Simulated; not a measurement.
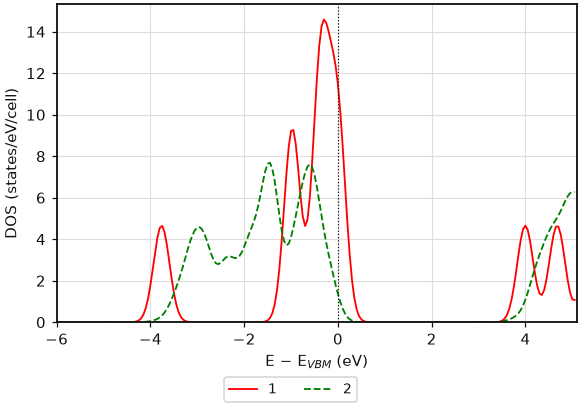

Densities of states of two runs on CaHI, space group P4/nmm (No. 129), 6 atoms in the cell, each from its own valence-band top, built from the levels of each run's k mesh with Gaussians 0.4 eV wide, which blur the band edges.

Base run: DFT with r2SCAN, PAW plane waves, no spin polarisation, 5×5×2 k mesh, 500 eV cutoff, Fermi-Dirac smearing of 0.1 eV.

The second run changes kpoints.mp_grid.grid from [5, 5, 2] to [1, 1, 1] and scf.max_iter from the default to 60.

> Which curve is the changed run?

Curve 1. The base run has a gap of 3.77 eV on its mesh; the changed run has a gap of 4.00 eV on its mesh. The coarser mesh has fewer levels, so its curve breaks up into taller, sparser peaks. The free energy rises by 977 meV an atom. The changed input is faulty (one k-point for a small cell), so its curve is no property of the material.

On the base run: The atoms aren't at rest in this cell (largest force 0.9 eV/Å), so the relaxed material can differ. Spin-orbit coupling is left out, which matters for I.

Run times: of two timed runs behind this (inputs of 6 atoms), the shorter took 5.3 s of wall time and the longer 11 s, on one thread (processor not recorded). Launch command: `dft run input.yaml --threads 1 --pin off --max-ram 2560MiB --backend cpu --events-out ev --progress --plain --runs-dir out`. The program was a development build.
